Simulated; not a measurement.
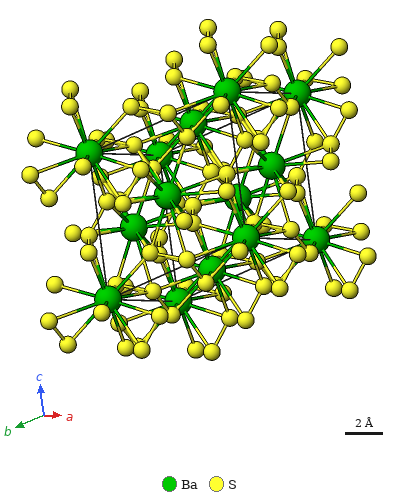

Starting frame of a dynamics run of a 16-atom cell of BaS3 (set up in P-42_1m). A ball-and-stick model of the simulation cell, seen from a free direction. Bonds to atoms that aren't drawn are left out.

Method: DFT PBE, scalar-relativistic, plane waves, PAW.

The input:
```yaml
crystal:
  lattice:
    - [0.0, 7.1763649617, -4.3521048277]
    - [0.0, -7.1763649617, -4.3521048277]
    - [-7.1763649617, 0.0, 4.3521048277]
  atoms:
    - { symbol: Ba, position: [0.5, 0.0, 0.5] }
    - { symbol: Ba, position: [0.0, 0.5, 0.5] }
    - { symbol: Ba, position: [0.5, 0.5, 0.0] }
    - { symbol: Ba, position: [0.0, 0.0, 0.0] }
    - { symbol: S, position: [0.33452729, 0.51240642, 0.32212087] }
    - { symbol: S, position: [0.83452729, 0.01240642, 0.32212087] }
    - { symbol: S, position: [0.98759358, 0.66547271, 0.17787913] }
    - { symbol: S, position: [0.48759358, 0.16547271, 0.17787913] }
    - { symbol: S, position: [0.1442452, 0.1442452, 0.5] }
    - { symbol: S, position: [0.6442452, 0.6442452, 0.5] }
    - { symbol: S, position: [0.3557548, 0.8557548, 0.0] }
    - { symbol: S, position: [0.8557548, 0.3557548, 0.0] }
    - { symbol: S, position: [0.19028555, 0.01240642, 0.67787913] }
    - { symbol: S, position: [0.69028555, 0.51240642, 0.67787913] }
    - { symbol: S, position: [0.48759358, 0.80971445, 0.82212087] }
    - { symbol: S, position: [0.98759358, 0.30971445, 0.82212087] }
basis:
  ecutwfc: 420
kpoints:
  mp_grid: { grid: [2, 2, 2], shift: [0.5, 0.5, 0.5] }
hamiltonian:
  xc: pbe
scf:
  occupations: { method: fermi_dirac, width: 0.2241 }
  lower_state_search: "off"
  convergence: { dr2_threshold: 1.0e-07 }
output:
  forces: true
  stress: true
md:
  timestep: 6.0
  n_steps: 40
  ensemble: nvt_langevin
  temperature: 2600.0
  initial_velocities: maxwell_boltzmann
  seed: 13394
  friction: 0.02
```

Command:
```bash
dft run input.yaml --threads 4 --pin off --max-ram 5120MiB --backend cpu --events-out ev --progress --plain --runs-dir out
```

Question: Predict how the run goes.

Answer: The mean temperature in the second half is 2404 K (standard deviation 434 K). The potential energy is still drifting at the end, so the run hasn't reached equilibrium. The potential energy in the second half lies on average 281 meV per atom above the first frame. The mean pressure there is 2.2 GPa. Root-mean-square distances from the starting positions over the second half, with the common drift of all atoms taken out: S 0.61 Å, Ba 0.54 Å. Against the typical shortest distance between atoms in the first frame, about 2.1 Å these are large excursions, but over 240 fs one can't yet tell strong vibration from the start of diffusion. Bond changes: one S–S bond forms at about 198 fs. The time step of 6 fs is long for the fastest vibrations here (lightest element sulfur).

Along the run (each row but the first and the last is the mean over the interval that it begins):

```json
{"time (fs)": "0.0", "potential energy (meV/atom)": "0.0", "T (K)": "2438", "p (GPa)": "-2.2"}
{"time (fs)": "24.0", "potential energy (meV/atom)": "100.0", "T (K)": "1682", "p (GPa)": "-0.8"}
{"time (fs)": "48.0", "potential energy (meV/atom)": "135.4", "T (K)": "1811", "p (GPa)": "1.0"}
{"time (fs)": "72.0", "potential energy (meV/atom)": "150.8", "T (K)": "1628", "p (GPa)": "2.1"}
{"time (fs)": "96.0", "potential energy (meV/atom)": "146.7", "T (K)": "2385", "p (GPa)": "0.5"}
{"time (fs)": "120.0", "potential energy (meV/atom)": "220.7", "T (K)": "2057", "p (GPa)": "-0.2"}
{"time (fs)": "144.0", "potential energy (meV/atom)": "222.7", "T (K)": "2190", "p (GPa)": "0.7"}
{"time (fs)": "168.0", "potential energy (meV/atom)": "293.7", "T (K)": "2625", "p (GPa)": "3.5"}
{"time (fs)": "192.0", "potential energy (meV/atom)": "294.8", "T (K)": "3043", "p (GPa)": "2.4"}
{"time (fs)": "216.0", "potential energy (meV/atom)": "349.5", "T (K)": "2222", "p (GPa)": "4.0"}
{"time (fs)": "240.0", "potential energy (meV/atom)": "375.6", "T (K)": "1941", "p (GPa)": "5.5"}
```

The paths of the atoms:

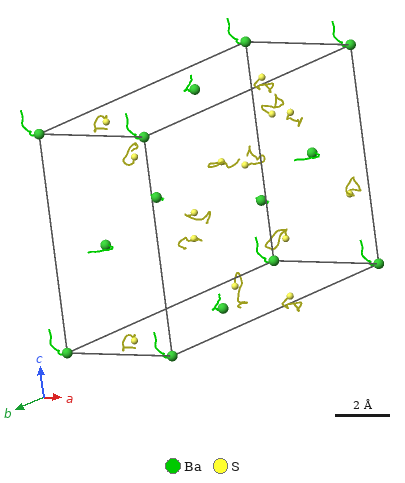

Cost: 78 s on 4 threads of Intel(R) Xeon(R) 6975P-C (Granite Rapids), with other jobs on the host, peak memory 1.1 GiB.
